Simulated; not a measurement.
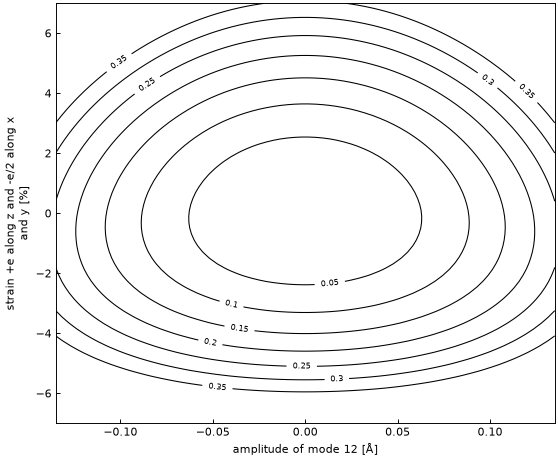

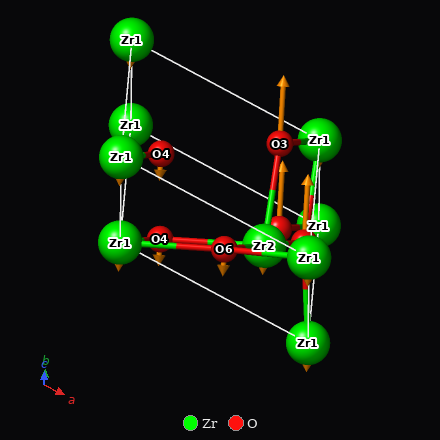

Energy landscape of ZrO₂ (I4_1/amd, No. 141; 6 atoms in the cell). The energy is mapped over a normal mode and a strain (zone-centre modes of the 6-atom cell of this scan) (x along [1 0 0], y along [0 1 0], z along [0 0 1] of the conventional cell). First axis: amplitude of mode 12 (426 cm⁻¹), largest displacement in the unstrained cell. Second axis: strain +e along z and -e/2 along x and y. Nothing is relaxed (the pattern is fixed in fractional coordinates). The grid has 7 × 7 points; 28 points were computed and 21 follow by symmetry. Points are written as (first, second). All energies are given in eV per cell relative to the lowest grid point. Method: DFT PBE, scalar-relativistic, plane waves, PAW. Settings: cutoff 520 eV, k-mesh 8×8×8, gaussian smearing 0.05 eV, no spin polarisation.

Drawn: contour lines labelled in eV (none above 0.35). Between grid points the surface is interpolated. The second picture is the structure at the lowest point

### Where are the wells?

The lowest grid point is at (0.000 Å, 0.00 %). It is the only kind of minimum in the scanned range. The highest grid point, (−0.135 Å, 7.00 %), lies 0.674 eV above the lowest. The gap on the k-mesh is 3.9 eV at the lowest point and runs from 3.6 to 4.5 eV over the map.

Each point was launched as `dft run input.yaml --threads 2 --pin off --max-ram 4096MiB --backend cpu --events-out ev --progress --plain --runs-dir out`. Time for the 28 points that were run: 13 min on 2 threads of Intel(R) Xeon(R) Processor @ 2.50GHz (Skylake/Cascade Lake), on a shared host.

PAW datasets: the set soft_1.
